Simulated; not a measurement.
**Energy of NbIr along an even scaling of the cell**

System: NbIr (P4/mmm, 2 atoms in the cell).
Method: Kohn-Sham DFT of a periodic cell, PBE0, built-in PAW, no spin polarisation.

The 6 runs differ only in the geometry, by an even scaling of the cell at fixed fractional positions. The structure derives from an entry of the Crystallography Open Database.

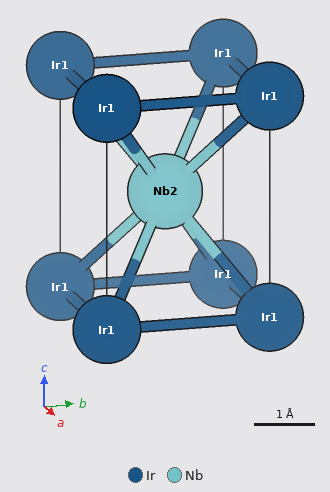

Figure 1. The structure of run 4 (ball-and-stick view of the cell of the calculation, seen slightly off an axis; atoms are numbered from 1 in the order of the input).

**Input of run 4**
```yaml
crystal:
  lattice:
    - [2.8692244582, 0.0, 0.0]
    - [0.0, 2.8692244582, 0.0]
    - [0.0, 0.0, 3.8865702816]
  atoms:
    - { symbol: Ir, position: [0.0, 0.0, 0.0] }
    - { symbol: Nb, position: [0.5, 0.5, 0.5] }
hamiltonian:
  xc: pbe0
  pseudopotentials: { kind: paw }
kpoints:
  mp_grid: { grid: [6, 6, 4] }
scf:
  occupations: { method: fermi_dirac, width: 0.05 }
output:
  forces: true
  stress: true
  eigenvalues: true
```

Command:
```bash
dft run input.yaml --threads 2 --pin off --max-ram 5632MiB --backend cpu --events-out ev --progress --plain --runs-dir out
```

Lattice vectors (Å) and fractional positions of run 4:
```
   2.869224    0.000000    0.000000
   0.000000    2.869224    0.000000
   0.000000    0.000000    3.886570
Ir  0.000000  0.000000  0.000000
Nb  0.500000  0.500000  0.500000
```

Run 2 differs from it as follows:
```diff
-    - [2.8692244582, 0.0, 0.0]
-    - [0.0, 2.8692244582, 0.0]
-    - [0.0, 0.0, 3.8865702816]
+    - [2.8118245041, 0.0, 0.0]
+    - [0.0, 2.8118245041, 0.0]
+    - [0.0, 0.0, 3.8088179276]
```

**Results, with one run withheld**

```csv
run,volume per atom (Å³),"free energy per atom, from the lowest run given (meV)",pressure (GPa)
1,14.743,58.16,20.89
2,15.057,?,?
3,15.684,0.00,0.05
4,15.998,5.43,−5.50
5,16.312,21.17,−10.48
6,16.625,46.13,−14.94
```

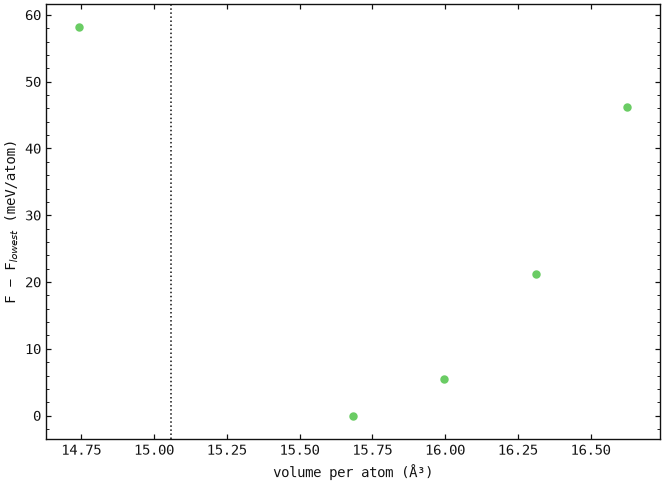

Figure 2. Free energy per atom of the runs given; the dotted line marks run 2.

What should run 2 give?

A cubic polynomial in V^(−2/3) (the Birch–Murnaghan form), fitted to the 5 runs given, misses them by at most 0.01 meV per atom. With x = V^(−2/3) − 0.15848 Å⁻², it reads F = 1.5163 − 2765.8 x + 1.2622e+06 x² + 1.572e+06 x³ (meV per atom). At run 2 it gives 24.96 meV per atom, and the run itself gives 24.96. The slope of the fit gives a pressure −dF/dV of 13.16 GPa there, and the run prints 13.17 GPa. The fit has its minimum at 15.688 Å³ per atom, where V d²F/dV² gives 293 GPa. Cell shape and fractional positions are held, so this is the stiffness under even scaling; the relaxed bulk modulus wasn't computed.

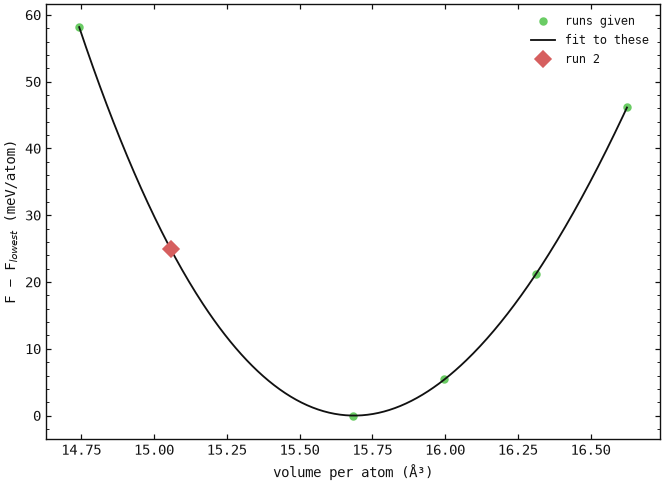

Figure 3. The fit and the withheld run.

**Output, shortened to warnings, some set-up lines, iterations and results (run 2)**
```
Warning: output.stress: scf.convergence.dr2_threshold = 1e-7 eV (the SCF's general default) is looser than the 2e-10 eV advised for a printed stress (1e-10 eV for each atom of the cell: 2). What an SCF threshold leaves in a stress goes as its square root, and in the free energy as the threshold itself, and one threshold admits the most on a small cell: of the crystals measured, under no hybrid …
Warning: output.stress: scf.exx.energy_threshold = 1e-6 eV is looser than the 2e-8 eV advised for a stress under a hybrid functional (1e-8 eV for each atom of the cell: 2). Every SCF of the exchange loop can meet its threshold on dr2 while the loop round them stops early: no threshold on dr2 bounds what that leaves in the stress. Set scf.exx.energy_threshold to 2e-8 eV or tighter. The threshold …
Basis set: ecut = 420 eV, 601 PW (Γ), exchange–correlation on 40×40×54 points (8 copies of the dense FFT grid, shifted against one another)
Symmetry: 16 space group operations
k-points: 30 of 144
Initial density: superposition of atomic densities (neutral atoms: chi_scale 0, normalization atom), corrected by the library's trained network
[...]
SCF iter   1: F=—  HF=-16488.525312 eV  |F-HF|=—  |Δ(HF+E_count)|=         —  Δρ=6.14e-3  dr2=1.03e-2  ethr=1.77e-3  ⟨swp⟩=5.0  Hψ=2104  notcnv=0
SCF iter   2: F=—  HF=-16488.524718 eV  |F-HF|=—  |Δ(HF+E_count)|=   5.94e-4  Δρ=3.68e-3  dr2=5.38e-3  ethr=3.45e-5  ⟨swp⟩=2.6  Hψ=1116  notcnv=0
SCF iter   3: F=—  HF=-16488.523829 eV  |F-HF|=—  |Δ(HF+E_count)|=   8.89e-4  Δρ=5.39e-4  dr2=6.62e-5  ethr=2.49e-7  ⟨swp⟩=3.3  Hψ=2324  notcnv=0
SCF iter   4: F=—  HF=-16488.523818 eV  |F-HF|=—  |Δ(HF+E_count)|=   1.12e-5  Δρ=1.51e-4  dr2=6.60e-6  ethr=2.21e-7  ⟨swp⟩=3.0  Hψ=1246  notcnv=0
SCF iter   5: F=—  HF=-16488.523816 eV  |F-HF|=—  |Δ(HF+E_count)|=   2.14e-6  Δρ=2.95e-5  dr2=1.29e-7  ethr=2.20e-8  ⟨swp⟩=3.0  Hψ=1302  notcnv=0
[... 17 lines ...]
SCF iter   4: F=—  HF=-16489.306733 eV  |F-HF|=—  |Δ(HF+E_count)|=   4.60e-7  Δρ=1.44e-5  dr2=4.65e-7  ethr=7.06e-10  ⟨swp⟩=3.5  Hψ=1316  notcnv=0
SCF iter   5: F=—  HF=-16489.306735 eV  |F-HF|=—  |Δ(HF+E_count)|=   2.30e-6  Δρ=2.03e-5  dr2=9.47e-8  ethr=1.20e-10  ⟨swp⟩=4.2  Hψ=1579  notcnv=0
SCF iter   6: F=—  HF=-16489.306735 eV  |F-HF|=—  |Δ(HF+E_count)|=   1.83e-8  Δρ=9.92e-7  dr2=4.43e-8  ethr=1.20e-10  ⟨swp⟩=3.0  Hψ=1177  notcnv=0
SCF iter   7: F=-16489.306735 eV  HF=-16489.306735 eV  |F-HF|=3.78e-9  |Δ(HF+E_count)|=   2.14e-7  Δρ=6.79e-6  dr2=1.25e-8  ethr=1.08e-12 (applied; sched 1.00e-12)  ⟨swp⟩=4.9 …
SCF 4 converged in 7 iterations: F = -16489.306735 eV  dr2 = 1.25e-8
  Residual-converged pass: ⟨swp⟩=2.0  Hψ=664  notcnv=0  max |occ|·‖R‖ = 2.4e-6 eV (tolerance 2.4e-6 eV)  dr2=1.25e-8  dr2_onsite=3.94e-10  max |Δocc| = 7.1e-14
hybrid outer 3: dexx = +1.920e-5 eV, tail = 4.21e-8 eV, Δε = 1.33e-2 eV (about 2.81e-4 eV left of the loop's levels)
hybrid SCF converged: 3 outer / 16 inner (+7 warm-up), last move |dexx| = 1.92e-5 eV, tail = 4.21e-8 eV
Stability not checked: this state was not tested for a lower state beside it, because the functional holds exact exchange (a hybrid, or Hartree-Fock), whose exchange loop this test does not read (fock_operator; see scf.lower_state_search)
Free energy (F): -16489.306735 eV
Frozen-core exchange: fock
Harris-Foulkes:  -16489.306735 eV  (|F-HF|=3.78e-9)
Internal energy: -16489.306699 eV  (E = F + TS)
E sigma→0 (E₀):  -16489.306717 eV
Entropy (-TS):   -0.000036 eV (-0.018 meV/atom)
Fermi energy:    22.818213 eV
--- Per-component energies (eV) ---
  E_band       = -205.658127
  E_kinetic    = 1021.344605
  E_local      = -1776.585676  (includes V_loc(G=0)·N_el)
  E_nonlocal   = 190.713334
  E_hartree    = 643.938959
  E_xc         = -344.210628
  E_vxc        = -398.240400  (∫ρ·V_xc dr)
  E_exx        = -106.055430  (= α·E_x^exact, valence–valence)
  E_paw        = -12292.058286  (= ΣΔE_a)
  E_vpaw       = -318.657500  (= ΣTr[D̂ρ^β])
  E_aug_tail   = 0.000065  (compensation charges beyond the density's cutoff)
  E_ewald      = -3823.771028
  E_core_change = -2.622612  (= ΣΔE_core)
  E_smearing   = -0.000036  (= −TS)
  E_closure    = -0.000000  (closes the sum)
  Σ components = -16489.306735   (vs F -16489.306735, Δ=0.00e0)
--- Forces (eV/Å), atoms counted from 1 ---
  atom   1  Ir    -0.00000000     0.00000000     0.00000000
  atom   2  Nb     0.00000000     0.00000000     0.00000000
  max |Σ_I F_I| component: 2.96e-30 eV/Å
--- Stress (GPa, compression-positive) ---
       12.500868       0.000000       0.000000
        0.000000      12.500868       0.000000
        0.000000       0.000000      14.511224
  P = ⅓ Tr σ = 13.1710 GPa (131.710 kbar)
```

The program warns: the exchange loop's threshold is looser than advised for the stress; the SCF threshold is looser than advised for the printed stress. Spin–orbit coupling is left out, which matters for Ir.

Run times: 6 timed runs behind this (PBE0 single point; inputs of 2 atoms) took 16 to 20 s of wall time each (median 19 s), on 2 threads of Arm Neoverse V2. The hosts were shared, and the program was a development build.
